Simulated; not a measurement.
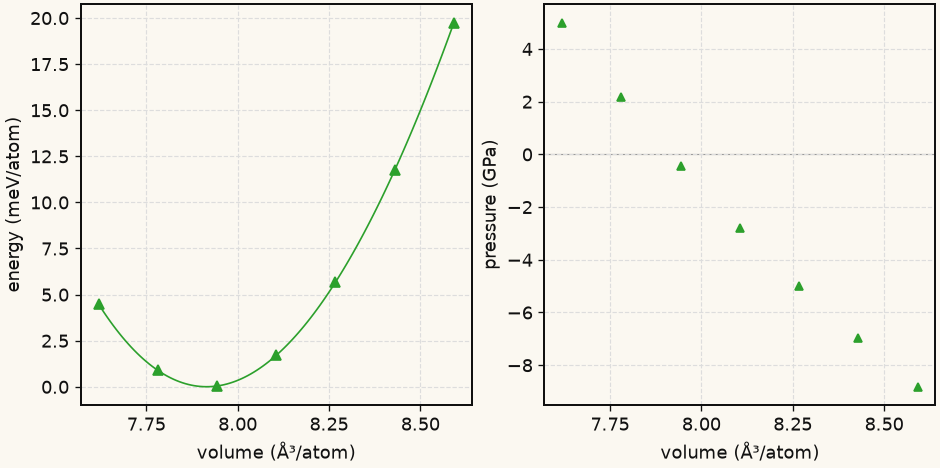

The plot gives the computed energy and pressure against volume for Be, space group P6_3/mmc (No. 194).

Cell as given: a = 2.285 Å, b = 2.285 Å, c = 3.584 Å, α = 90.00°, β = 90.00°, γ = 120.00°; 2 atoms.

How it was computed, with an electronic-structure code: plane-wave DFT, no spin polarisation; energies at scaled volumes of the given cell, shape and fractions fixed, counted from the fit's minimum, third-order Birch-Murnaghan fit. Level: PBE.

```tsv
setting	value
k mesh	13×13×8
occupations	Fermi–Dirac
smearing width	0.05 eV
potentials	built-in PAW
wave cutoff	420 eV
density cutoff	1680 eV
```

What equilibrium volume and bulk modulus follow from the curve?

Answer. A third-order Birch–Murnaghan fit gives V0 = 7.92 Å³/atom, B0 = 123 GPa and B′ = 3.3.

Read off the course of the pressure.

Answer. It falls from 5.00 GPa at volume 7.6192 Å³/atom to −8.82 GPa at 8.5918 Å³/atom, and changes sign near 7.92 Å³/atom.

Note: the atomic fractions, and in a volume scan the shape, are frozen while scaling, which makes layered, chain and framework solids too stiff.

A run of the PBE equation of state behind this (2 atoms in its input) took 6.7 s of wall time on one thread of Intel Xeon at 2.3 GHz. The host was shared, and the program was a development build.
